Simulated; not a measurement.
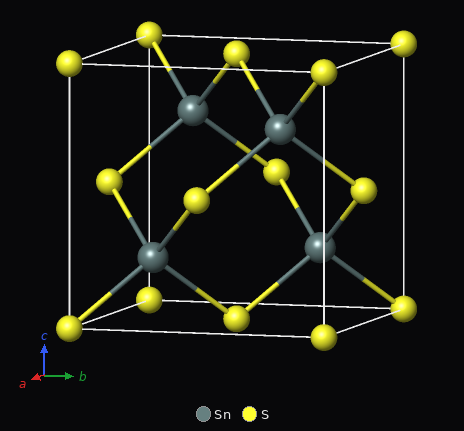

The figure gives a ball-and-stick picture of the atoms, viewed slightly off an axis. One conventional unit cell is outlined, and atoms on its boundary appear in each equivalent place.

Cell parameters: a = 6.524 Å, b = 6.524 Å, c = 6.524 Å, α = 90.00°, β = 90.00°, γ = 90.00°.

> Determine the stoichiometry.

SnS. The cell holds 4 Sn, 4 S, counting shared atoms by their share.

> State the space group and its number.

F-43m (No. 216), with Sn on 4d and S on 4a.

> Structure type?

Zinc blende (sphalerite type).

> What surrounds each Sn atom?

Four S in a tetrahedral arrangement at about 2.8 Å.

> What extended units do the bonds make?

The bonds build a three-dimensional framework.

Provenance: a structure listed in the Materials Project, with elements exchanged, so it need not be a known form of the compound. The geometry comes from a coarse first relaxation with DFT PBE, scalar-relativistic, plane waves, PAW.

The PBE cell relaxation behind this (2 atoms in its input) needed 6.2 s of wall time on one thread (processor not recorded). Command: `dft run input.yaml --threads 1 --pin off --max-ram 1331MiB --backend cpu --events-out ev --progress --plain --runs-dir out`. The program was a development build.
